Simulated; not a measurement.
System: BAs, space group F-43m (No. 216).

Structure:
```xyz
2
Lattice="0.0000 2.3885 2.3885 2.3885 0.0000 2.3885 2.3885 2.3885 0.0000" Properties=species:S:1:pos:R:3 pbc="T T T"
B     0.0000    0.0000    0.0000
As    3.5827    3.5827    3.5827
```

How it was computed, with an electronic-structure code: all atoms of one element of a crystal moved along a line, all else fixed, by plane-wave density functional theory with PAW datasets, free energies less that of the undisturbed cell; scalar-relativistic. Level: r2SCAN, no spin polarisation.

- wave cutoff: 500 eV
- k mesh: 10×10×10
- occupations: Gaussian
- smearing width: 0.05 eV
- k shift: (0, 0, 0) (mesh steps)
- start: as given
- moved element: As
- direction: (0.5774, 0.5774, 0.5774) (Cartesian unit vector)

Predict the energy change and force along the direction (sum over moved atoms) against displacement. The displacement takes the values −0.200, −0.150, −0.100, −0.050, 0.000, 0.050, 0.100, 0.150, 0.175, 0.200 Å.

The energy rises on both sides of the starting structure, which is therefore the lowest of these points. The energy change is 0.2690 eV/cell at displacement −0.200 Å and 0.4169 eV/cell at 0.200 Å; the lowest computed point is at displacement 0.000 Å (0.0000 eV/cell). The force along the direction (sum over moved atoms) falls from 2.33 eV/Å at displacement −0.200 Å to −4.58 eV/Å at 0.200 Å, and changes sign near 0.000 Å. The harmonic force constant k (E = k x²/2 near the start) is 17 eV/Å².

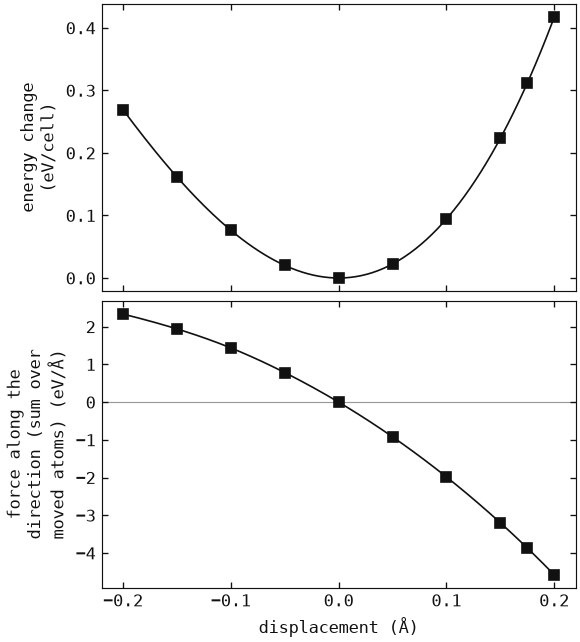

Caveats: gap closes along the scan on a mesh chosen for the insulator; reference crystal is not relaxed.

Time and hardware: 10 of the runs behind this (r2SCAN single point; inputs of 2 atoms) took 14 to 20 s of wall time each (median 16 s), on one thread of Intel Xeon at 2.5 GHz (Skylake/Cascade Lake). Launch command: `dft run input.yaml --threads 1 --pin off --max-ram 2560MiB --backend cpu --events-out ev --progress --plain --runs-dir out`. The hosts were shared, and the program was a development build.
